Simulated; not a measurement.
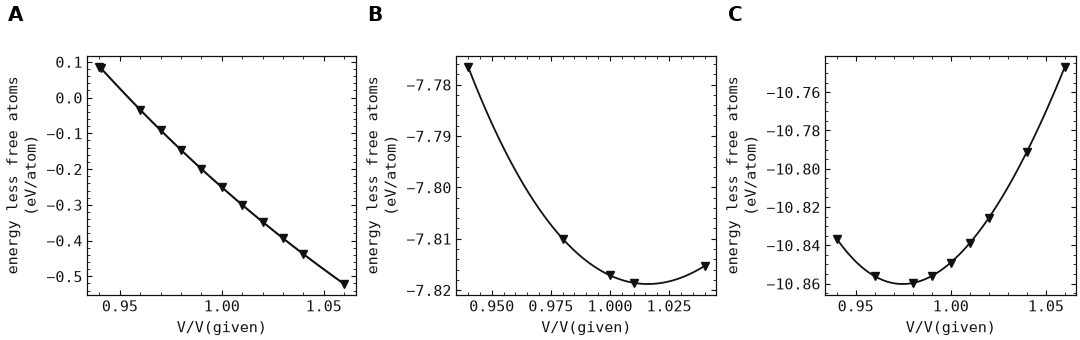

Each panel shows the energy less free atoms against V/V(given) for one of these solids: BaTiO₃, P4mm (No. 99), 12.9 Å³/atom; Mg, Im-3m (No. 229), 12.9 Å³/atom; Os, Fm-3m (No. 225), 14.7 Å³/atom.

Calculation: periodic Kohn-Sham DFT of a crystal at fixed atoms, scaled to the stated factor times the given cell; pressure positive in compression, energy less spherical unpolarised free atoms. Level: PBE.

### Match the panels to the solids.

A is Mg (energy less free atoms from −0.5215 eV/atom to 0.0865 eV/atom); B is BaTiO₃ (energy less free atoms from −7.8186 eV/atom to −7.7765 eV/atom, V0 13.06 Å³/atom, B0 161 GPa); C is Os (energy less free atoms from −10.8597 eV/atom to −10.7467 eV/atom, V0 14.34 Å³/atom, B0 390 GPa).

For BaTiO₃, limits of the calculation: no spin-orbit coupling on heavy atoms; the atomic fractions, and in a volume scan the shape, are frozen while scaling, which makes layered, chain and framework solids too stiff.

For Mg, limits of the calculation: cell far from its zero-pressure volume; the volumes run don't bracket the minimum of the energy, so any equilibrium value is extrapolated.

For Os, limits of the calculation: no spin-orbit coupling on heavy atoms.

Timing: 25 timed runs behind this needed 5.3 s to 2.1 min of wall time each (median 16 s), on 1 to 2 threads of Arm Neoverse V1 or Arm Neoverse V2. Launch command of the longest: `dft run input.yaml --threads 2 --pin off --max-ram 6144MiB --backend cpu --events-out ev --progress --plain --runs-dir out`. The hosts were shared, and the program was a development build.
